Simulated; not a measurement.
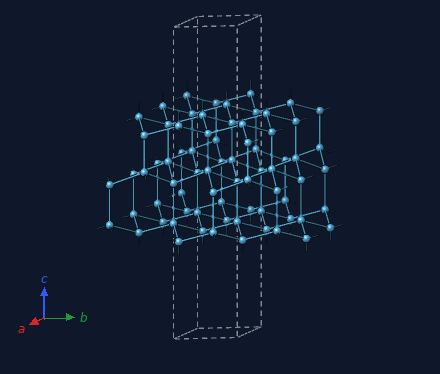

The picture shows a finite piece of the underlying net of a crystal structure, nodes on the atoms' positions. Nodes are coloured by topological kind. Short stubs are edges that leave the cut-out.

Describe the net.

A uninodal 4-connected, three-periodic net. It is the dia net, known from diamond, zinc blende and cristobalite.

Give point symbol and coordination sequence.

6^6, sequence 4, 12, 24, 42, 64, 92.

Where the net comes from. The compound is InGaP2 (space group R3m, No. 160), taken as the geometry relaxed with DFT PBE, scalar-relativistic, plane waves, PAW. Bonds are taken as Ga–P below 2.8 Å and In–P below 2.9 Å; no other contact counts. Simplification: prune 0- and 1-connected atoms, fold 2-connected ones into links. In, Ga and P are 4-connected nodes.

Run time: a run of the PBE cell relaxation behind this (4 atoms in its input) took 58 s of wall time on 2 threads of Intel Xeon 6975P-C (Granite Rapids), with a peak memory of 0.7 GiB. The host was shared with other jobs. The program was a development build.
